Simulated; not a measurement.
Run report: MoTe2, band-structure calculation (part 2 of 2)

The same run, continued: MoTe2 (3 atoms in the cell); DFT, HSE06, plane waves, PAW, no spin polarisation; cutoff 420 eV, 6×6×2 k-mesh, fixed occupations. The structure derives from a Materials Project entry. The geometry comes from this level: r2scan-rvv10 (a point of a series of strains). It belongs to a series of runs on one base structure; here: shear_xy strain -2.7%.

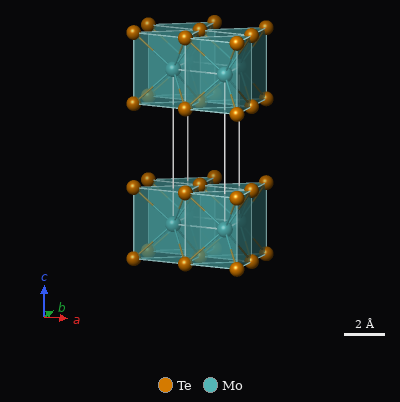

**Figure 1.** The input geometry (polyhedral view of the cell of the calculation, seen slightly off an axis; polyhedra are completed across the faces of the cell).

### File bands.tsv, continued
```
2.886667	-64.736738	-39.074696	-39.071232	-39.060816	-39.057276	-38.993686	-38.991362	-38.979610	-38.976720	-38.963361	-38.953517	-37.491599	-37.336687	-37.300676	-13.952454	-12.961379	-5.415539	-2.708792	-2.141648	-1.912942	-1.157142	-0.991523	-0.218670	3.527948	3.719400	3.906278	4.183616
3.924319	-64.723906	-39.087444	-39.058150	-39.047067	-39.035860	-39.006899	-39.003349	-38.999024	-38.979705	-38.954989	-38.940394	-37.491764	-37.404463	-37.372809	-11.640242	-11.379232	-6.077487	-5.237354	-3.663600	-2.866499	-2.245566	-0.708126	-0.615813	1.871456	2.395788	3.515773	4.178746
4.509714	-64.723243	-39.081513	-39.053322	-39.046260	-39.045266	-39.018331	-39.002015	-38.984865	-38.984382	-38.956510	-38.940101	-37.465193	-37.416571	-37.396294	-11.373888	-11.205294	-5.174797	-4.965777	-4.263142	-3.445370	-3.179986	-2.408050	0.000000	1.496003	2.159247	3.351236	4.537612
5.312641	-64.723281	-39.081429	-39.053288	-39.046389	-39.045346	-39.018276	-39.001936	-38.984939	-38.984298	-38.956541	-38.940127	-37.466438	-37.414898	-37.396413	-11.379052	-11.210340	-5.169656	-4.966049	-4.258048	-3.441151	-3.179088	-2.410823	0.000497	1.493637	2.161738	3.339711	4.537131
5.972839	-64.727207	-39.076375	-39.060889	-39.054928	-39.044683	-39.005270	-39.000562	-38.992921	-38.979693	-38.957683	-38.943058	-37.436274	-37.425980	-37.371038	-12.510836	-11.795338	-4.915440	-4.072328	-3.850081	-2.989404	-2.047690	-0.863674	-0.756160	1.415626	2.281487	2.752857	4.569878
```

### File rho_z.tsv
```
# z_ang	rho[e/angstrom^3]
# format = dft-planar-average/11
# lattice	3.537094718	-0.047220215	0.000000000
# lattice	-1.809441264	3.086823988	0.000000000
# lattice	0.000000000	0.000000000	7.826914121
# sites	3
# site	52	-0.031311677	2.042124297	6.030981470
# site	52	-0.031311677	2.042124297	1.795932651
# site	42	0.008098146	0.000036580	0.000000000
0.000000	1.059591e0
0.144943	1.023980e0
0.289886	9.160807e-1
0.434829	7.505455e-1
0.579771	5.751127e-1
0.724714	4.441196e-1
0.869657	3.820916e-1
1.014600	3.845247e-1
1.159543	4.673473e-1
1.304486	6.620648e-1
1.449429	9.460999e-1
1.594371	1.226720e0
1.739314	1.387521e0
1.884257	1.353780e0
2.029200	1.136553e0
2.174143	8.249875e-1
2.319086	5.328364e-1
2.464029	3.340093e-1
2.608971	2.277196e-1
2.753914	1.663237e-1
2.898857	1.196221e-1
3.043800	8.419601e-2
3.188743	5.838854e-2
3.333686	4.038785e-2
3.478628	2.828580e-2
3.623571	2.076933e-2
3.768514	1.664910e-2
3.913457	1.538609e-2
4.058400	1.664910e-2
4.203343	2.076933e-2
4.348286	2.828580e-2
4.493228	4.038785e-2
4.638171	5.838854e-2
4.783114	8.419601e-2
4.928057	1.196221e-1
5.073000	1.663237e-1
5.217943	2.277196e-1
5.362886	3.340093e-1
5.507828	5.328364e-1
5.652771	8.249875e-1
5.797714	1.136553e0
5.942657	1.353780e0
6.087600	1.387521e0
6.232543	1.226720e0
6.377486	9.460999e-1
6.522428	6.620648e-1
6.667371	4.673473e-1
6.812314	3.845247e-1
6.957257	3.820916e-1
7.102200	4.441196e-1
7.247143	5.751127e-1
7.392086	7.505455e-1
7.537028	9.160807e-1
7.681971	1.023980e0
```

### File v_z.tsv
```
# z_ang	v_es[eV]	v_tot[eV]
# format = dft-planar-average/11
# xc	hse06
# density_cutoff_ev	1680
# datasets	Te=:simpson_from_first_knot:soft:fock:shift=0	Mo=:simpson_from_first_knot:soft:fock:shift=0
# lattice	3.537094718	-0.047220215	0.000000000
# lattice	-1.809441264	3.086823988	0.000000000
# lattice	0.000000000	0.000000000	7.826914121
# sites	3
# site	52	-0.031311677	2.042124297	6.030981470
# site	52	-0.031311677	2.042124297	1.795932651
# site	42	0.008098146	0.000036580	0.000000000
0.000000	-3.968139e0	-1.440618e1
0.144943	-3.431065e0	-1.380253e1
0.289886	-1.918048e0	-1.213200e1
0.434829	2.767335e-1	-9.676157e0
0.579771	2.703073e0	-6.964469e0
0.724714	4.666968e0	-4.733431e0
0.869657	5.509938e0	-3.753073e0
1.014600	5.538149e0	-3.727124e0
1.159543	5.664530e0	-3.785817e0
1.304486	6.495964e0	-3.196621e0
1.449429	7.991887e0	-1.916989e0
1.594371	9.615493e0	-3.936750e-1
1.739314	1.063306e1	6.234972e-1
1.884257	1.055191e1	6.797811e-1
2.029200	9.486892e0	-1.373379e-1
2.174143	8.106796e0	-1.110663e0
2.319086	7.210614e0	-1.491909e0
2.464029	7.340199e0	-7.542079e-1
2.608971	8.579469e0	1.081449e0
2.753914	1.045929e1	3.590288e0
2.898857	1.212333e1	5.874167e0
3.043800	1.316465e1	7.548288e0
3.188743	1.382706e1	8.784781e0
3.333686	1.426528e1	9.784114e0
3.478628	1.454849e1	1.053457e1
3.623571	1.472186e1	1.123230e1
3.768514	1.481622e1	1.145663e1
3.913457	1.484532e1	1.106493e1
4.058400	1.481622e1	1.145663e1
4.203343	1.472186e1	1.123230e1
4.348286	1.454849e1	1.053457e1
4.493228	1.426528e1	9.784114e0
4.638171	1.382706e1	8.784781e0
4.783114	1.316465e1	7.548288e0
4.928057	1.212333e1	5.874167e0
5.073000	1.045929e1	3.590288e0
5.217943	8.579469e0	1.081449e0
5.362886	7.340199e0	-7.542079e-1
5.507828	7.210614e0	-1.491909e0
5.652771	8.106796e0	-1.110663e0
5.797714	9.486892e0	-1.373379e-1
5.942657	1.055191e1	6.797811e-1
6.087600	1.063306e1	6.234972e-1
6.232543	9.615493e0	-3.936750e-1
6.377486	7.991887e0	-1.916989e0
6.522428	6.495964e0	-3.196621e0
6.667371	5.664530e0	-3.785817e0
6.812314	5.538149e0	-3.727124e0
6.957257	5.509938e0	-3.753073e0
7.102200	4.666968e0	-4.733431e0
7.247143	2.703073e0	-6.964469e0
7.392086	2.767335e-1	-9.676157e0
7.537028	-1.918048e0	-1.213200e1
7.681971	-3.431065e0	-1.380253e1
```

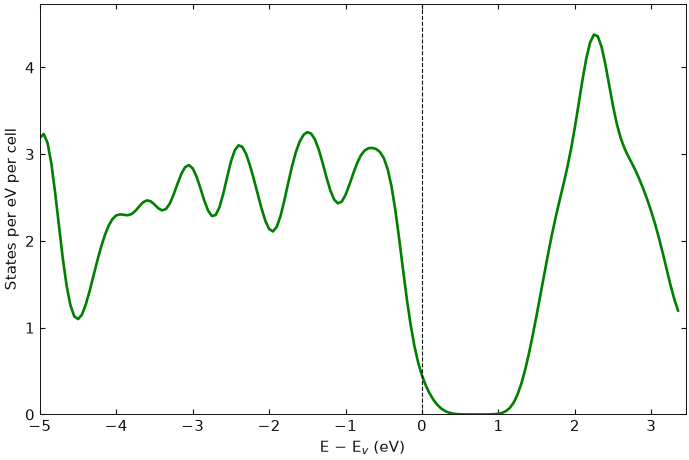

**Figure 2.** Density of states (the curve is built from the levels of the k mesh with Gaussians 0.4 eV wide, which also blur the band edges), with energies from the valence-band top. There is a gap of 1.48 eV on the k-point mesh. Small ripples come from the finite k-point mesh.

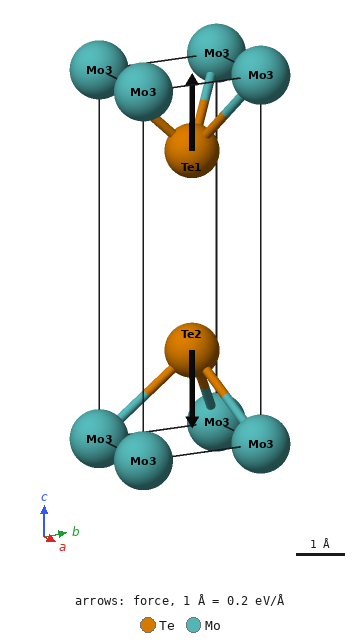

**Figure 3.** Forces on the atoms as black arrows (ball-and-stick view of the cell of the calculation, seen slightly off an axis; atoms are numbered from 1 in the order of the input); the smallest are left out. The largest act on Te1, Te2 (0.33 eV/Å). The geometry is not a stationary point of this energy.

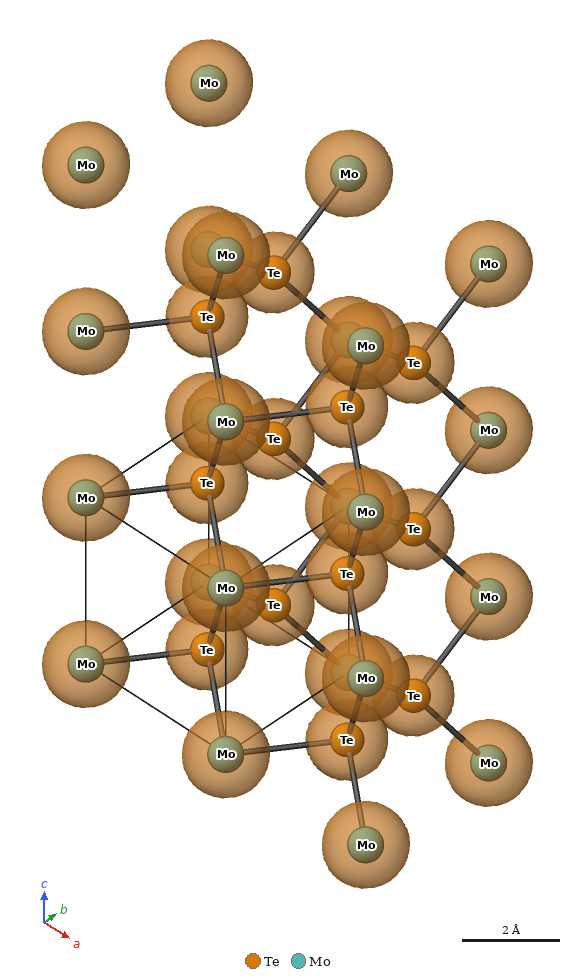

**Figure 4.** Isosurface of the valence pseudo-density at 1 e/Å³ (orange), seen slightly off an axis. Sticks mark near contacts. The outline is the cell set on symmetry axes. At this value the density breaks into separate islands; it holds about 65 % of the electrons treated as valence (semicore included). It is pinched off along the Te–Mo (2.71 Å) contacts. On the grid the lowest density along these lines, outside the cores, is 0.47 e/Å³ (Te–Mo, 2.71 Å). In a PAW calculation such maps are meaningful between the atoms, not at the nuclei.

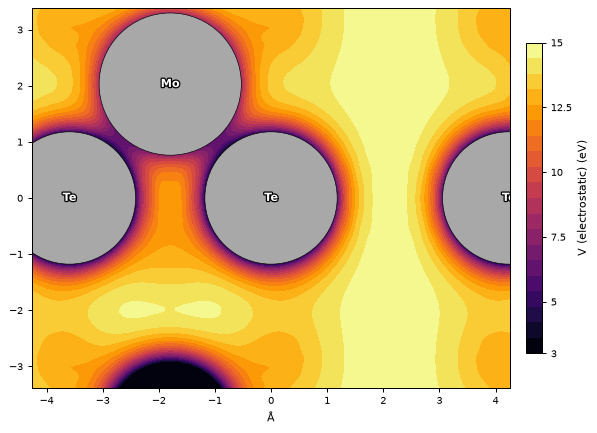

**Figure 5.** Electrostatic potential energy of an electron on the (101) plane of the conventional cell. Grey discs, where drawn, cover atomic cores. The section cuts through Te and Mo sites. Outside the cores the potential energy rises away from the atoms and is highest about 2.8 Å from the nearest atoms; outside the discs it spans about 11 eV, and its zero is arbitrary.

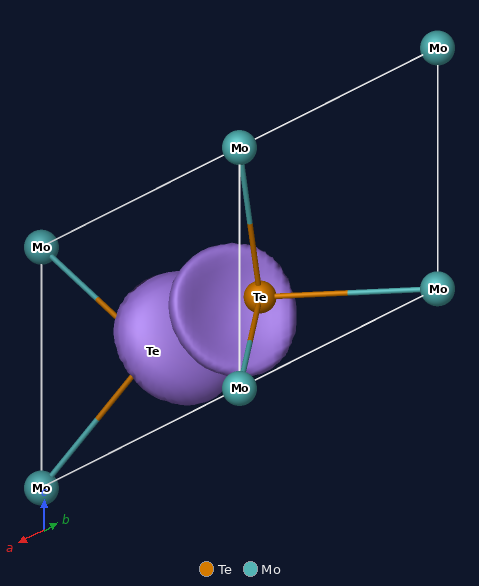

**Figure 6.** Isosurface of the ELF at 0.75 (purple), seen along [110]. Core shells and regions of very low density are left out. Sticks mark near contacts. The outline is the cell set on symmetry axes. Profiles from the grid: Te–Mo (2.71 Å): the ELF is about 0.60 at the midpoint.

This output came from the following input.

### The input
```yaml
crystal:
  lattice:
    - [3.5370947175, -0.0472202145, 0.0]
    - [-1.809441264, 3.0868239882, 0.0]
    - [0.0, 0.0, 7.8269141206]
  atoms:
    - { symbol: Te, position: [0.332176504, 0.6666430451, 0.7705439688] }
    - { symbol: Te, position: [0.332176504, 0.6666430451, 0.2294560312] }
    - { symbol: Mo, position: [0.0023136586, 4.72431e-05, 0.0] }
kpoints:
  mp_grid: { grid: [6, 6, 2] }
  band_path:
    path:
      - [0.0, 0.0, 0.0]
      - [0.5, 0.0, 0.0]
      - [0.3333333333, 0.3333333333, 0.0]
      - [0.0, 0.0, 0.5]
      - [0.5, 0.0, 0.5]
      - [0.3333333333, 0.3333333333, 0.5]
      - [0.333333, 0.341146, -0.5]
      - [0.192708, 0.190104, 0.0]
    npoints: 1
hamiltonian:
  xc: hse06
scf:
  occupations: { method: fixed }
  n_extra_bands: 4
output:
  forces: true
  stress: true
  eigenvalues: true
  write_density: true
  write_potential: true
  elf: true
  volumetric_format: npy
```

Launched with:
```bash
dft run input.yaml --threads 4 --pin off --max-ram 4608MiB --backend cpu --events-out ev --progress --plain --runs-dir out
```

### Key numbers

| quantity | value |
| --- | --- |
| outcome | converged |
| space group (tolerance 0.01 Å) | Pm (6) |
| electrons treated | 46 |
| free energy | −18927.5309 eV |
| Fermi energy | 10.048 eV |
| gap on the k-point mesh | 1.48 eV |
| pressure | −1.30 GPa |
| largest force (length of the vector) | 0.331 eV/Å |
| hardware | 4 threads of Arm Neoverse V1, 24 GiB of memory available, shared host |
| wall time | 75 s (CPU time 4.6 min) |
| peak memory | 2.1 GiB |

Warnings of the run: the exchange loop's threshold is looser than advised for the stress; the SCF threshold is looser than advised for the printed stress. Spin-orbit coupling is left out, which matters for Te.
